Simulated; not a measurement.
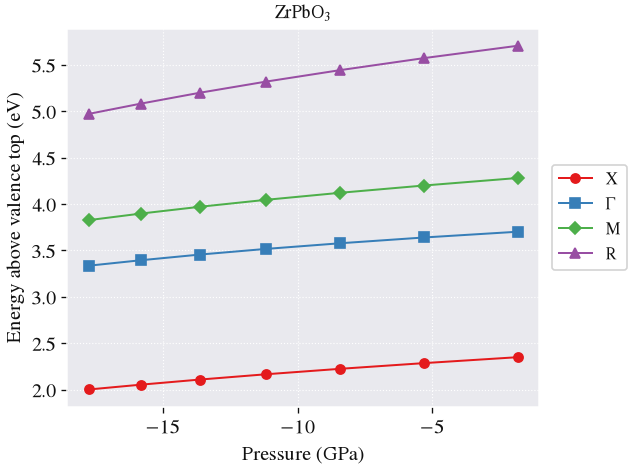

Lowest conduction level at each named k point, counted from the valence-band top at M.

System: cubic perovskite-type ZrPbO$_{3}$, space group Pm-3m (No. 221), 5 atoms in the cell. The cell is scaled uniformly. Method: LDA, all-electron LAPW, no spin polarisation, no spin-orbit coupling, 6×6×6 k mesh, Fermi-Dirac smearing of 0.05 eV.

Question: How does each level move from −17.7 GPa to −1.8 GPa?

Answer: X rises by 0.35 eV, Γ rises by 0.36 eV, M rises by 0.45 eV and R rises by 0.74 eV.

Question: Which of these conduction levels is lowest, and does that change?

Answer: The lowest is the one at X, over the whole range, so among these points the gap stays indirect.

Question: What are the pressure coefficients?

Answer: Straight lines through the points have slopes of +22 at X, +23 at Γ, +28 at M and +46 at R (meV per GPa). The points bend away from straight lines by up to 0.03 eV, so these are means over the range.

The values:
| pressure | X (eV) | Γ (eV) | M (eV) | R (eV) | volume (Å³/atom) |
| --- | --- | --- | --- | --- | --- |
| −17.7 GPa | 2.00 | 3.34 | 3.83 | 4.97 | 15.81 |
| −15.8 GPa | 2.05 | 3.40 | 3.90 | 5.08 | 15.51 |
| −13.6 GPa | 2.11 | 3.46 | 3.97 | 5.20 | 15.21 |
| −11.2 GPa | 2.17 | 3.52 | 4.05 | 5.32 | 14.91 |
| −8.4 GPa | 2.22 | 3.58 | 4.12 | 5.44 | 14.61 |
| −5.3 GPa | 2.29 | 3.64 | 4.20 | 5.57 | 14.32 |
| −1.8 GPa | 2.35 | 3.70 | 4.28 | 5.71 | 14.02 |

Spin-orbit coupling is left out, which matters for Pb. ZrPbO3 is cubic only at high temperature; at room temperature it is distorted.

Wall-clock times with 5 atoms in the input: LDA single point (6 runs), 7.5 to 8 s each on 4 threads of Intel Xeon Platinum 8259CL (Skylake/Cascade Lake); LDA band structure, 8.5 s on 4 threads of Intel Xeon Platinum 8488C (Sapphire Rapids). Launch command: `dft run input.yaml --threads 4 --pin off --max-ram 12288MiB --backend cpu --events-out ev --progress --plain --runs-dir out`. This isn't a like-for-like benchmark. The hosts were shared with other jobs. The program was a development build.
